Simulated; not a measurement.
Consider BRh.

Space group P6_3/mmc; the calculation finds a residual pressure of about 3 GPa at this fixed cell. The cell comes from a database of computed structures, not from a measurement.

The calculation's input:

```
crystal:
  lattice:
    - [3.3770702812, 0.0, 0.0]
    - [-1.6885351406, 2.9246286539, 0.0]
    - [0.0, 0.0, 4.09568486]
  atoms:
    - { symbol: B, position: [0.0, 0.0, 0.0] }
    - { symbol: B, position: [0.0, 0.0, 0.5] }
    - { symbol: Rh, position: [0.66666667, 0.33333333, 0.75] }
    - { symbol: Rh, position: [0.33333333, 0.66666667, 0.25] }
basis:
  ecutwfc: 420
  fft_grid_basis: typed
kpoints:
  mp_grid: { grid: [12, 12, 8] }
hamiltonian:
  xc: pbe
  pseudopotentials: { kind: paw }
scf:
  occupations: { method: gaussian, width: 0.05 }
output:
  forces: true
  stress: true
  eigenvalues: true
  bader: true
  write_density: true
  volumetric_format: npy
  elf: true
```

Command:

```sh
dft run input.yaml --threads 1 --pin off --max-ram 2560MiB --backend cpu --events-out ev --progress --plain --runs-dir out
```

The picture shows the conventional cell (a = 3.38 Å, b = 3.38 Å, c = 4.10 Å, α = 90.00°, β = 90.00°, γ = 120.00°).

Computed with DFT PBE, scalar-relativistic, plane waves, PAW.

### How does the converged density differ from a superposition of free atoms?

B–B (2.05 Å): Δρ is +0.017 e/Å³ at the midpoint.
- B–Rh (2.20 Å): Δρ is +0.07 e/Å³ at the midpoint, with a peak of 0.08 e/Å³ 1.0 Å from B: a build-up of bond charge.
- Rh–Rh (2.83 Å): Δρ is +0.03 e/Å³ at the midpoint.
- Over the whole cell, outside the masked cores, the largest gain, 0.08 e/Å³, lies 0.9 Å from a boron nucleus and 1.3 Å from a rhodium one, and the largest loss lies at the edge of the masked core of Rh.
- The rearranged charge, half the integral of |Δρ|, is about 0.20 e an atom.
- Bader charges: B +0.07 and Rh −0.07 e. Among metals such charges hang on how the charge between the atoms is shared out.

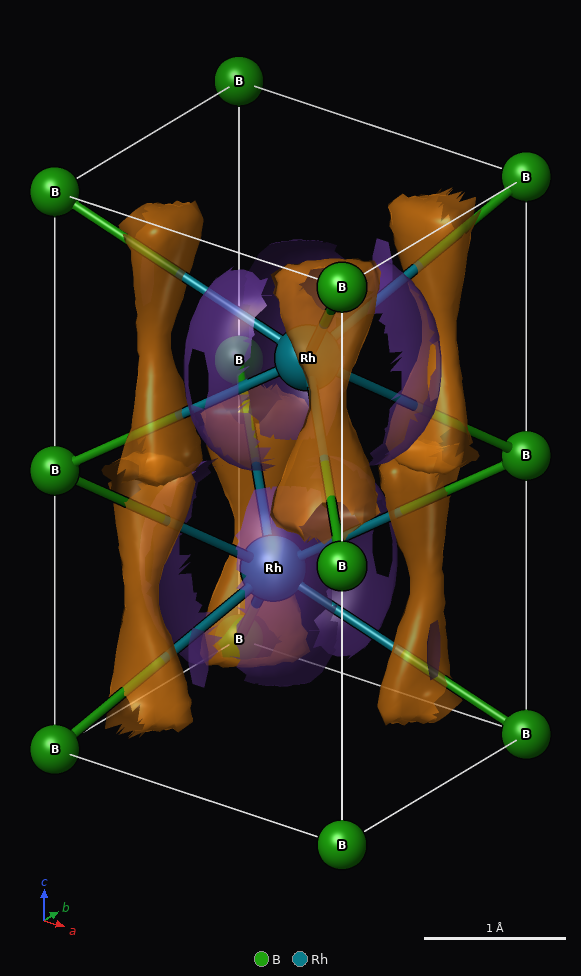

Computed deformation density: orange surfaces at +0.06 and purple ones at −0.06 e/Å³, in the conventional cell seen slightly off an axis (the regions close to the nuclei are left out).

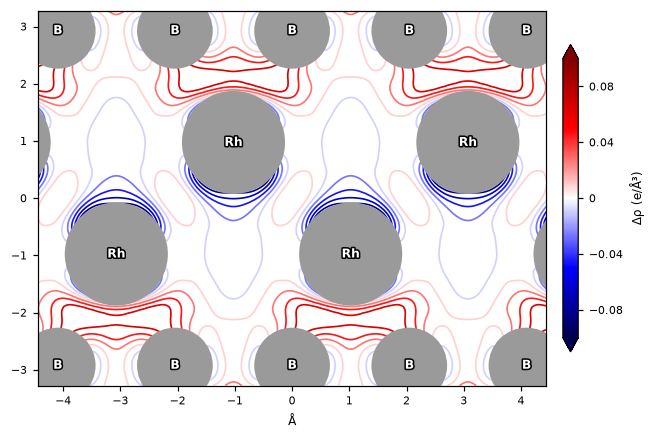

Computed deformation density: a map on the (110) plane of the conventional cell, with grey discs over the atomic cores.

Cores are masked to 0.7 Å (B) and 0.9 Å (Rh).

Core electrons are frozen (PAW), so the fields are smoothed inside the atomic spheres.

Timing: the run behind this (4 atoms in its input) took 51 s of wall time on one thread of Arm Neoverse N1. The host was shared, and the program was a development build.
